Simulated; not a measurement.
Input file:

```
crystal:
  lattice:
    - [2.4873648738, 0.0, 0.0]
    - [-1.2436824369, 2.1541211692, 0.0]
    - [0.0, 0.0, 4.0632895034]
  atoms:
    - { symbol: Co, position: [0.3333333333, 0.6666666667, 0.740139] }
    - { symbol: Co, position: [0.6666666667, 0.3333333333, 0.259861] }
hamiltonian:
  xc: pbe
  pseudopotentials: { kind: paw }
magnetization:
  spin_polarized: true
  initial_magnetization: 0.0
  spin_locking: { lock_magnetization: hard }
kpoints:
  mp_grid: { grid: [10, 10, 6] }
scf:
  occupations: { method: fermi_dirac, width: 0.05 }
  lower_state_search: "off"
output:
  forces: true
  stress: true
  eigenvalues: true
  write_density: true
  write_potential: true
  elf: true
  volumetric_format: npy
```

Run with:

```sh
dft run input.yaml --threads 2 --pin off --max-ram 5632MiB --backend cpu --events-out ev --progress --plain --runs-dir out
```

Below, planes, directions and counts refer to the conventional cell (a = 2.49 Å, b = 2.49 Å, c = 4.06 Å, α = 90.00°, β = 90.00°, γ = 120.00°).

Space group P-3m1; a cell that goes back to a database of computed crystals (as listed there, or changed since), not necessarily the ambient phase; not relaxed (largest force 0.6 eV/Å); computed pressure about −11 GPa in this cell; the program warned that no starting moments were given; spin-polarised, but the moments vanished.

Method: Kohn-Sham DFT of a periodic cell, PBE, built-in PAW.

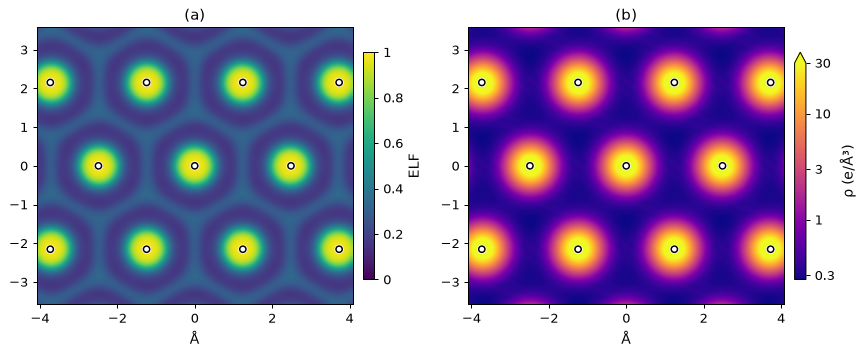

Co. (a) ELF; (b) valence electron density on the (001) plane of the conventional cell. Circles mark the nuclei in the plane (Co).

Core electrons are frozen (PAW), and the valence fields are smoothed inside the atomic spheres.

### Read the bonding off the picture.

The plane passes through Co nuclei. Co–Co (2.49 Å): ρ at the midpoint is about 0.36 e/Å³; the ELF is about 0.30 at the midpoint; no localised pair shows between them. Between the atoms the lowest density in this plane is 0.27 e/Å³. The features right at Co lie inside the PAW spheres, where the map follows smoothed inner orbitals and isn't to be read closely.

### Does the calculation make it a metal, or give it a gap?

It is metallic or semimetallic at this level of theory: no gap opens.

Timing: the PBE single point behind this (2 atoms in its input) took 2.1 s of wall time on 2 threads of Arm Neoverse V1, with a peak memory of 0.3 GiB. The host was shared, so the time is rough. The program was a development build.
